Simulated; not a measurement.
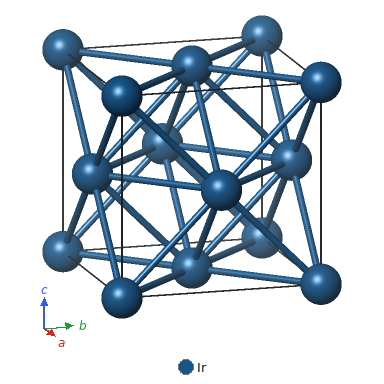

System: Ir, space group Fm-3m (No. 225). The picture shows the conventional cell.

Starting cell:
```
Ir
1.0
     0.00000    1.93806    1.93806
     1.93806    0.00000    1.93806
     1.93806    1.93806    0.00000
Ir
1
Direct
  0.00000 0.00000 0.00000
```

Computed with an electronic-structure code: volume and cell lengths of one structure relaxed by several density functionals; plane waves with PAW datasets, Γ-centred k mesh. All runs: no spin polarisation.

- occupations: Gaussian
- smearing width: 0.1 eV

The space group named is that of the starting cell.

Describe the result: the volume by functional. The cases: PBE; LDA; PBE+D3(BJ).

LDA gives 13.836 Å³/atom, PBE+D3(BJ) 14.162 Å³/atom and PBE 14.498 Å³/atom.

```
functional  volume (Å³/atom)
       PBE            14.498
       LDA            13.836
PBE+D3(BJ)            14.162
```

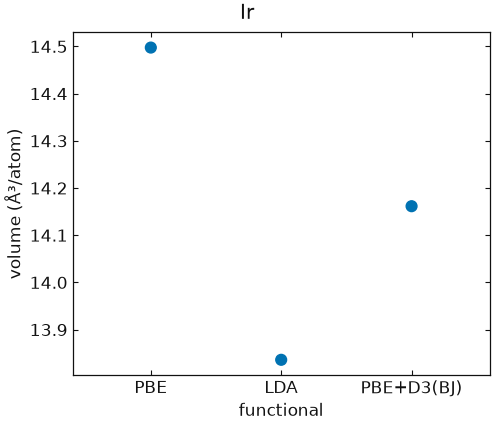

Timing: 3 of the runs behind this took 9.5 to 12 s of wall time each, on one thread of Arm Neoverse V1 or Arm Neoverse V2. The hosts were shared, and the program was a development build.
